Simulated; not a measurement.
**CoSn15O32 (cell with a defect): density, localisation and related maps**

```
Co Sn O
1.0
    -4.78924    5.82418    5.30558
    -4.78924   -5.82418   -5.30558
     4.78924   -5.82418    5.30558
Co Sn O
1 15 32
Direct
  0.62500 0.91535 0.04035
  0.12500 0.91869 0.54369
  0.12500 0.41733 0.04233
  0.62500 0.41666 0.54166
  0.12992 0.58466 0.70979
  0.62703 0.58643 0.20759
  0.62297 0.08056 0.70940
  0.12008 0.07987 0.20474
  0.37779 0.08031 0.96157
  0.87221 0.08379 0.45252
  0.87550 0.58134 0.95703
  0.37450 0.58153 0.45583
  0.37618 0.91870 0.29136
  0.87243 0.91658 0.79044
  0.87382 0.41518 0.29252
  0.37757 0.41801 0.79415
  0.17605 0.83181 0.73658
  0.67360 0.83504 0.22595
  0.67389 0.33056 0.73555
  0.17293 0.33026 0.23448
  0.83422 0.94055 0.01345
  0.34518 0.93890 0.51430
  0.34673 0.43986 0.01463
  0.84826 0.43999 0.51694
  0.41578 0.67922 0.85632
  0.90482 0.66912 0.34373
  0.90327 0.16790 0.84314
  0.40174 0.16867 0.34173
  0.57640 0.05235 0.91144
  0.07395 0.06054 0.40576
  0.07707 0.56155 0.90733
  0.57611 0.56165 0.40667
  0.42700 0.93777 0.09392
  0.92235 0.93956 0.59050
  0.92340 0.43719 0.09212
  0.42491 0.43981 0.59381
  0.59612 0.33269 0.15750
  0.09898 0.33321 0.65833
  0.09400 0.83075 0.15634
  0.59407 0.82994 0.65444
  0.15102 0.05935 0.98423
  0.65388 0.06138 0.48657
  0.65593 0.56037 0.98587
  0.15600 0.56234 0.48676
  0.82300 0.16692 0.26077
  0.32765 0.16815 0.76721
  0.32660 0.66872 0.26379
  0.82509 0.66890 0.76489
```

Spin-polarised.

These are results of an electronic-structure code, DFT PBE, scalar-relativistic, plane waves, PAW, not measurements.

The density is the valence pseudo-density of a PAW calculation; it isn't the true density close to the nuclei.

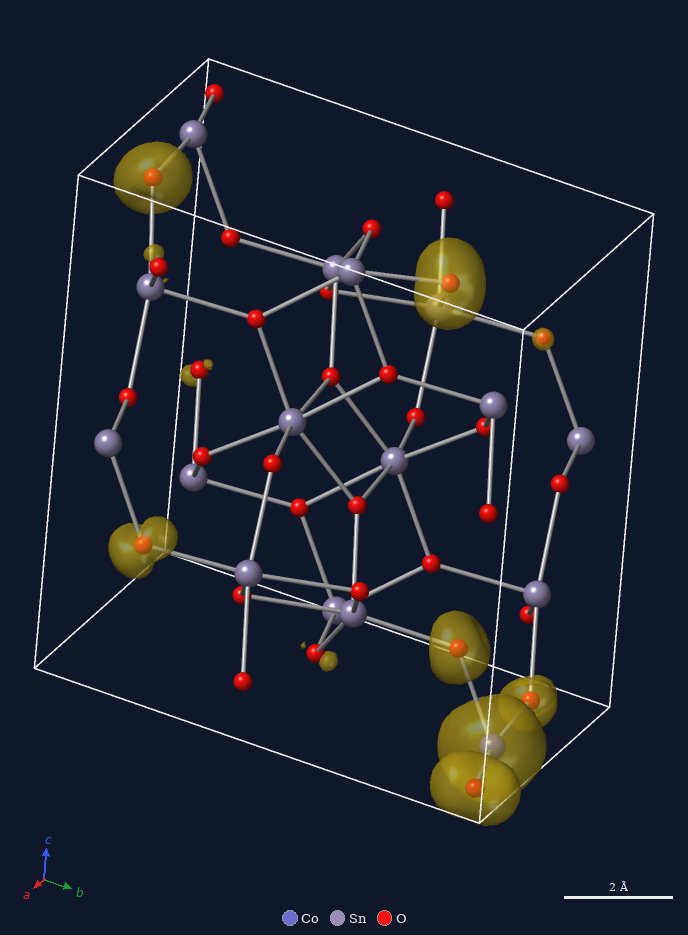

Figure 1. Isosurface of the spin density at +0.05 e/Å³ (yellow), seen slightly off an axis. Sticks mark near contacts.

Where is the spin, and how is it ordered?

Answer. The spin density sits on Co: +3.0 μB in one cell of 48 atoms, with smaller moments on other sites: O (up to +0.30 μB): with much of the spin spread outside that site. The cell of the calculation (48 atoms) carries 5.0 μB of net spin moment.

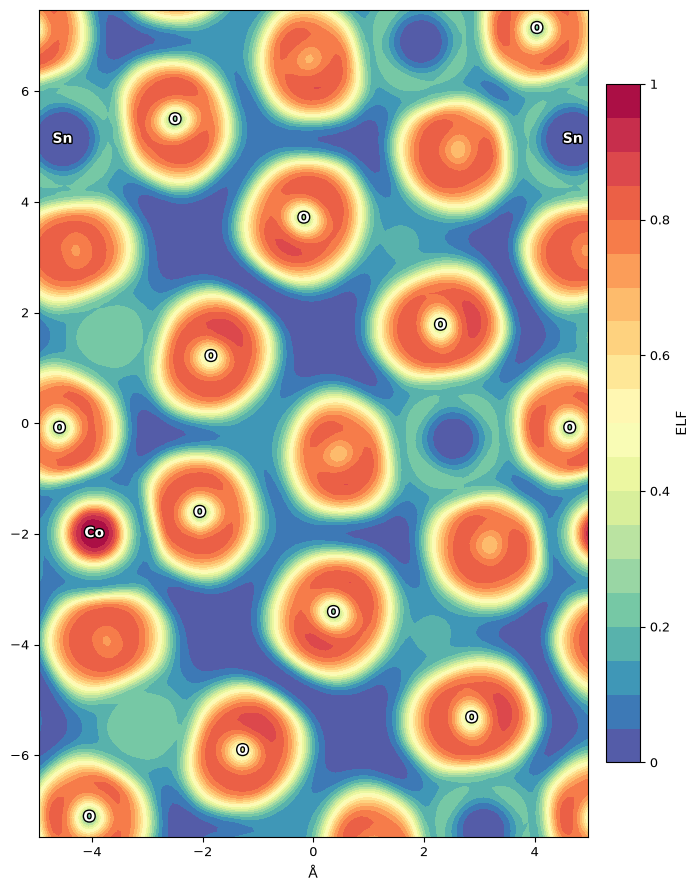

Figure 2. ELF on the (011) plane of the calculation cell.

Interpret the plot.

Answer. The plane passes through Co, Sn and O nuclei. Atoms just off the plane (Sn, 0.3 Å away and O, 0.3 Å away) can leave unmarked features too. Co–O (1.94 Å): the ELF peaks at about 0.85 in the valence shell of O, 0.6 Å from its nucleus, and is about 0.20 at the midpoint; no shared electron pair shows on this line. Sn–O (2.07 Å): the ELF peaks at about 0.80 in the valence shell of O, 0.6 Å from its nucleus, and is about 0.25 at the midpoint; no localised pair shows between them. Co–O (1.99 Å): the ELF peaks at about 0.85 in the valence shell of O, 0.6 Å from its nucleus, and is about 0.20 at the midpoint; no localised pair shows between them. The ELF also peaks beside O, away from the bonds: non-bonding electrons, paired or unpaired. The features right at Co lie inside the PAW spheres, where the map follows smoothed inner orbitals and isn't to be read closely.

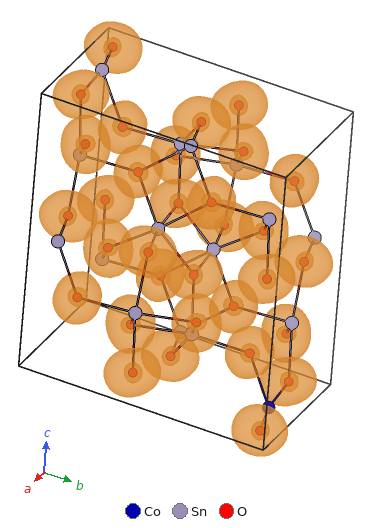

Figure 3. Isosurface of the ELF at 0.65 (orange), seen slightly off an axis. Core shells and regions of very low density are left out. Sticks mark near contacts.

Describe the localisation domains.

Answer. The ELF exceeds this value in 32 regions wrapped around O (the valence shell of each), counted in one cell of 48 atoms. Regions shared between cells count once. Along the contacts the grid gives the following. Sn–O (2.05 Å): the ELF peaks at about 0.80 in the valence shell of O, 0.6 Å from its nucleus, and is about 0.25 at the midpoint: no shared electron pair shows on this line.

Does the calculation make it a metal, or give it a gap?

Answer. It is gapped, with a Kohn–Sham gap of 0.34 eV on the k-point mesh (the band edges may lie off the mesh, which would make the gap smaller).

The PBE relaxation behind this (48 atoms in its input) needed 4 min on 4 threads of Intel Xeon 6975P-C (Granite Rapids), with a peak memory of 3.4 GiB. Command: `dft run input.yaml --threads 4 --pin off --max-ram 10240MiB --backend cpu --events-out ev --progress --plain --runs-dir out`. The host was shared, so the time is rough. The program was a development build.
